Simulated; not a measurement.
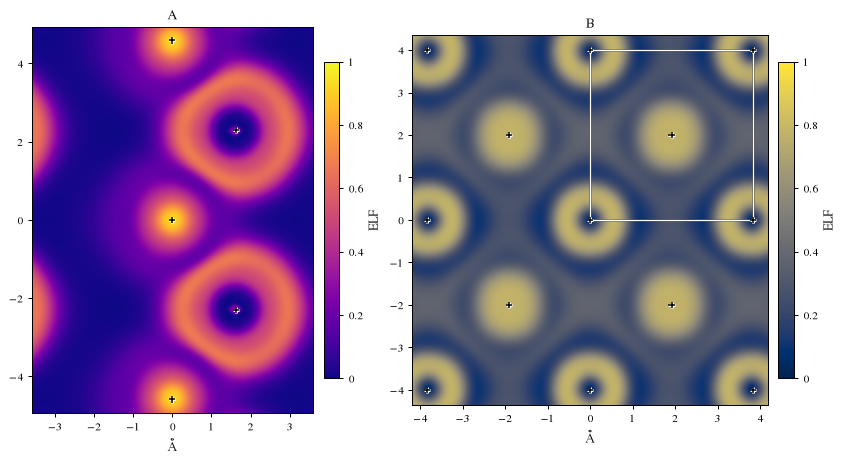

The electron localisation function of 2 systems, each on a plane through atoms (crosses mark nuclei in the plane).

The calculation used DFT PBEsol, scalar-relativistic, plane waves, PAW.

System 1: CdTe, the (101) plane of the conventional cell. Space group F-43m.

```
Cd Te
1.0
     6.48934    0.00000    0.00000
     0.00000    0.00000   -6.48934
     0.00000    6.48934    0.00000
Cd Te
4 4
Direct
  0.50000 0.50000 0.00000
  0.00000 0.50000 0.50000
  0.00000 0.00000 0.00000
  0.50000 0.00000 0.50000
  0.25000 0.75000 0.25000
  0.75000 0.75000 0.75000
  0.75000 0.25000 0.25000
  0.25000 0.25000 0.75000
```

System 2: NbRh, the (110) plane of the conventional cell. Space group P4/mmm; computed without spin polarisation.

```
CELL_PARAMETERS angstrom
2.82971 0.00000 0.00000
0.00000 2.82971 0.00000
0.00000 0.00000 3.83349
ATOMIC_POSITIONS crystal
Nb 0.00000 0.00000 0.00000
Rh 0.50000 0.50000 0.50000
```

**Match each panel to its system.**

Panel A is system 1, CdTe: the plane holds Cd and Te. Cd–Te (2.81 Å): the ELF is about 0.50 at the midpoint. Panel B is system 2, NbRh: the plane holds Nb and Rh. Nb–Rh (2.77 Å): the ELF is about 0.25 at the midpoint; no shared electron pair shows on this line.

Of two timed runs behind this (PBEsol cell relaxation; inputs of 2 atoms), the shorter took 31 s of wall time and the longer 88 s, on one thread of Arm Neoverse V1 or Intel Xeon at 2.5 GHz (Skylake/Cascade Lake). Launch command: `dft run input.yaml --threads 1 --pin off --max-ram 2560MiB --backend cpu --events-out ev --progress --plain --runs-dir out`. The hosts were shared with other jobs. The program was a development build.
